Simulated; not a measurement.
**A series of single points on MgO**

System: MgO (4 atoms in the cell).
Method: DFT PBE, scalar-relativistic, plane waves, PAW, PAW set soft_1, no spin polarisation.

The 6 runs differ only in the geometry, by a strain of the cell at fixed fractional positions. Against run 3, the strain is εzz = η. The structure derives from a Materials Project entry.

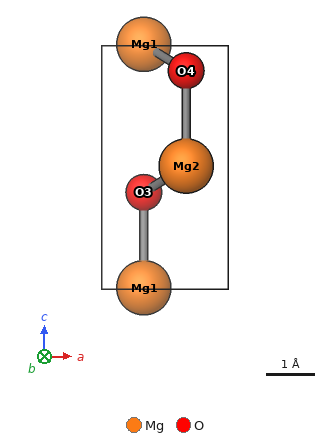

Figure 1. The structure of run 3 (ball-and-stick view of the cell of the calculation, along the b axis; atoms are numbered from 1 in the order of the input).

### Input of run 3
```yaml
crystal:
  lattice:
    - [3.0832, 0.0, 0.0]
    - [-1.5416, 2.6701295249, 0.0]
    - [0.0, 0.0, 5.1215474299]
  atoms:
    - { symbol: Mg, position: [0.3333333333, 0.6666666667, 0.0063188013] }
    - { symbol: Mg, position: [0.6666666667, 0.3333333333, 0.5063188013] }
    - { symbol: O, position: [0.3333333333, 0.6666666667, 0.3982811987] }
    - { symbol: O, position: [0.6666666667, 0.3333333333, 0.8982811987] }
basis:
  ecutwfc: 520.0
kpoints:
  mp_grid: { grid: [9, 9, 6] }
hamiltonian:
  xc: pbe
  pseudopotentials: { kind: paw, paw: { folder: soft_1 } }
scf:
  occupations: { method: gaussian, width: 0.05 }
output:
  forces: true
  stress: true
  eigenvalues: true
```

Command:
```bash
dft run input.yaml --threads 1 --pin off --max-ram 2048MiB --backend cpu --events-out ev --progress --plain --runs-dir out
```

Lattice vectors (Å) and fractional positions of run 3:
```
   3.083200    0.000000    0.000000
  -1.541600    2.670130    0.000000
   0.000000    0.000000    5.121547
Mg  0.333333  0.666667  0.006319
Mg  0.666667  0.333333  0.506319
O   0.333333  0.666667  0.398281
O   0.666667  0.333333  0.898281
```

Run 4 differs from it as follows:
```diff
-    - [0.0, 0.0, 5.1215474299]
+    - [0.0, 0.0, 5.2581]
```

### Results, with one run withheld

| run | strain parameter η (%) | free energy per atom, from the lowest run given (meV) | pressure (GPa) | gap on the mesh (eV) |
| --- | --- | --- | --- | --- |
| 1 | −8.0005 | 129.01 | 41.45 | 4.75 |
| 2 | −2.6661 | 29.91 | 29.15 | 4.51 |
| 3 | 0.0000 | 7.49 | 24.48 | 4.39 |
| 4 | 2.6662 | ? | ? | ? |
| 5 | 5.3334 | 0.00 | 17.24 | 4.06 |
| 6 | 8.0006 | 10.16 | 14.42 | 3.84 |

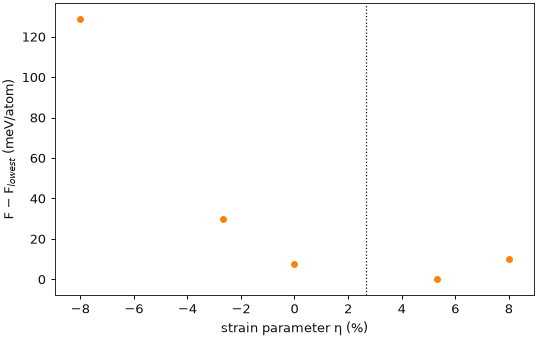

Figure 2. Free energy per atom of the runs given; the dotted line marks run 4.

What should run 4 give?

A cubic polynomial in the coordinate, fitted to the 5 runs given, misses them by at most 0.25 meV per atom. With x = η − 0.5335, it reads F = 4.4253 − 4.7779 x + 0.93239 x² − 0.02555 x³ (meV per atom). At run 4 it gives −1.77 meV per atom, and the run itself gives −1.60. The fit has its minimum at η = 3.4438 %. The gap on the mesh goes, without turning, from 4.75 eV in run 1 to 3.84 eV in run 6; run 4 has 4.27 eV. These are gaps of this functional on this mesh, which can miss the band edges; they aren't the measured gap.

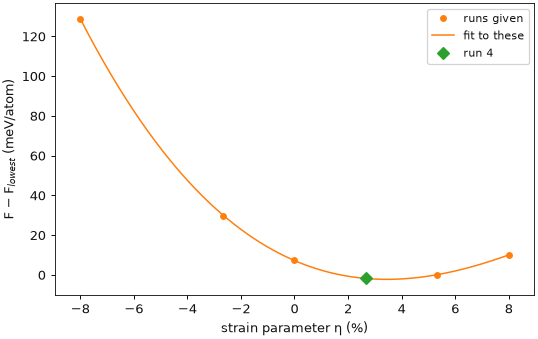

Figure 3. The fit and the withheld run.

### Output, shortened to warnings, some set-up lines, iterations and results (run 4)
```
Basis set: ecut = 520 eV, 1147 PW (Γ), exchange–correlation on 48×48×80 points (8 copies of the dense FFT grid, shifted against one another)
Symmetry: 12 space group operations
k-points: 48 of 486 (time reversal used)
Initial density: superposition of atomic densities (chi_scale 0.1, normalization cell, long waves kept (reshape's long-wave potential 0.00 eV rms))
[...]
SCF iter   1: F=—  HF=-4987.919314 eV  |F-HF|=—  |Δ(HF+E_count)|=         —  Δρ=7.79e-2  dr2=2.36e0  ethr=3.10e-3  ⟨swp⟩=6.1  Hψ=4913  notcnv=0
SCF iter   2: F=—  HF=-4987.414294 eV  |F-HF|=—  |Δ(HF+E_count)|=   5.05e-1  Δρ=2.94e-2  dr2=3.35e-1  ethr=3.10e-3  ⟨swp⟩=2.0  Hψ=2208  notcnv=0
SCF iter   3: F=—  HF=-4987.468252 eV  |F-HF|=—  |Δ(HF+E_count)|=   5.40e-2  Δρ=5.11e-3  dr2=1.13e-2  ethr=1.05e-3  ⟨swp⟩=3.0  Hψ=1824  notcnv=0
SCF iter   4: F=—  HF=-4987.474385 eV  |F-HF|=—  |Δ(HF+E_count)|=   6.13e-3  Δρ=1.12e-3  dr2=2.60e-4  ethr=3.54e-5  ⟨swp⟩=2.0  Hψ=1536  notcnv=0
SCF iter   5: F=—  HF=-4987.474343 eV  |F-HF|=—  |Δ(HF+E_count)|=   4.25e-5  Δρ=2.06e-4  dr2=1.33e-5  ethr=8.13e-7  ⟨swp⟩=2.3  Hψ=1728  notcnv=0
SCF iter   6: F=—  HF=-4987.474382 eV  |F-HF|=—  |Δ(HF+E_count)|=   3.99e-5  Δρ=2.09e-5  dr2=9.76e-8  ethr=3.13e-10  ⟨swp⟩=5.0  Hψ=5272  notcnv=0
SCF iter   7: F=-4987.474383 eV  HF=-4987.474383 eV  |F-HF|=9.10e-10  |Δ(HF+E_count)|=   1.41e-7  Δρ=1.80e-6  dr2=7.19e-10  ethr=3.05e-10  ⟨swp⟩=2.0  Hψ=3264  notcnv=0
SCF 1 converged in 7 iterations: F = -4987.474383 eV  dr2 = 7.19e-10
SCF converged after 7 iterations
Free energy (F): -4987.474383 eV
Harris-Foulkes:  -4987.474383 eV  (|F-HF|=9.10e-10)
Internal energy: -4987.474383 eV  (E = F + TS)
E sigma→0 (E₀):  -4987.474383 eV
Fermi energy:    7.635826 eV
--- Per-component energies (eV) ---
  E_band       = -638.775710
  E_kinetic    = 489.390504
  E_local      = -3824.574984  (includes V_loc(G=0)·N_el)
  E_nonlocal   = 494.980701
  E_hartree    = 1313.944310
  E_xc         = -201.570558
  E_vxc        = -258.168346  (∫ρ·V_xc dr)
  E_paw        = -925.522856  (= ΣΔE_a)
  E_vpaw       = -168.292544  (= ΣTr[D̂ρ^β])
  E_aug_tail   = 0.000304  (compensation charges beyond the density's cutoff)
  E_ewald      = -2334.121804
  E_smearing   = -0.000000  (= −TS)
  E_closure    = 0.000000  (closes the sum)
  Σ components = -4987.474383   (vs F -4987.474383, Δ=0.00e0)
--- Forces (eV/Å), atoms counted from 1 ---
  atom   1  Mg     0.00000000    -0.00000000     1.07188256
  atom   2  Mg     0.00000000     0.00000000     1.07188256
  atom   3  O     -0.00000000    -0.00000000    -1.07187973
  atom   4  O     -0.00000000     0.00000000    -1.07187973
  max |Σ_I F_I| component: 5.66e-6 eV/Å
--- Stress (GPa, compression-positive) ---
       29.875051       0.000000       0.000000
        0.000000      29.875051       0.000000
        0.000000       0.000000       1.911177
  P = ⅓ Tr σ = 20.5538 GPa (205.538 kbar)
```

Time and hardware: 6 timed runs behind this (PBE single point; inputs of 4 atoms) needed 4.3 to 5.4 s of wall time each (median 4.8 s), on one thread of Intel Xeon Platinum 8259CL (Skylake/Cascade Lake). The hosts were shared with other jobs. The program was a development build.
